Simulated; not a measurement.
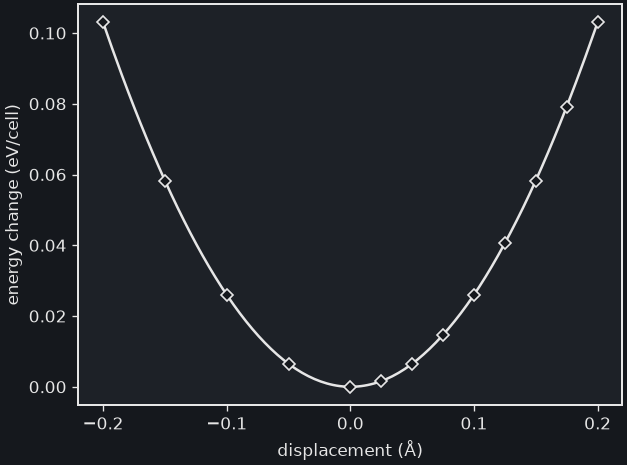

The figure shows the energy change against displacement for CdS, space group F-43m (No. 216).

Structure:
```yaml
crystal:
  lattice:
    - [0.00000, 2.91000, 2.91000]
    - [2.91000, 0.00000, 2.91000]
    - [2.91000, 2.91000, 0.00000]
  atoms:
    - { symbol: Cd, position: [0.00000, 0.00000, 0.00000] }
    - { symbol: S, position: [0.75000, 0.75000, 0.75000] }
```

Calculation: all atoms of one element of a crystal moved along a line, all else fixed, by plane-wave density functional theory with PAW datasets, free energies less that of the undisturbed cell, pressure positive in compression; scalar-relativistic. Level: PBE, no spin polarisation.

wave cutoff 420 eV; k mesh 8×8×8; occupations Gaussian; smearing width 0.05 eV; k shift (0, 0, 0) (mesh steps); start as given; moved element Cd; direction (0, 1, 0) (Cartesian unit vector).

The points at displacement −0.15, −0.05, 0.1 and 0.2 follow from computed ones by symmetry.

From this curve and the settings, what does the calculation give for the force along the direction (sum over moved atoms), pressure and gap on the k mesh at the same points?

The force along the direction (sum over moved atoms) falls from 1.02 eV/Å at displacement −0.200 Å to −1.02 eV/Å at 0.200 Å, and changes sign near 0.000 Å. The pressure goes from 4.270 GPa at displacement −0.200 Å to 4.270 GPa at 0.200 Å, not monotonically, with a low of 3.297 GPa at 0.000 Å. The gap on the k mesh stays open and runs from 1.168 eV at displacement −0.200 Å to 1.168 eV at 0.200 Å, with its least value, 1.152 eV, at −0.050 Å.

```csv
displacement (Å),force along the direction (sum over moved atoms) (eV/Å),pressure (GPa),gap on the k mesh (eV)
-0.200,1.02,4.270,1.168
-0.150,0.77,3.848,1.163
-0.100,0.52,3.543,1.156
-0.050,0.26,3.359,1.152
0.000,0.00,3.297,1.160
0.025,-0.13,3.313,1.154
0.050,-0.26,3.359,1.152
0.075,-0.39,3.436,1.152
0.100,-0.52,3.543,1.156
0.125,-0.65,3.681,1.161
0.150,-0.77,3.848,1.163
0.175,-0.89,4.044,1.165
0.200,-1.02,4.270,1.168
```

Note: reference crystal is not relaxed.

Timing: 9 of the runs behind this (PBE single point; inputs of 2 atoms) took 2.9 to 6.7 s of wall time each (median 6 s), on one thread of Arm Neoverse V1. Launch command: `dft run input.yaml --threads 1 --pin off --max-ram 2560MiB --backend cpu --events-out ev --progress --plain --runs-dir out`. The hosts were shared with other jobs. The program was a development build.
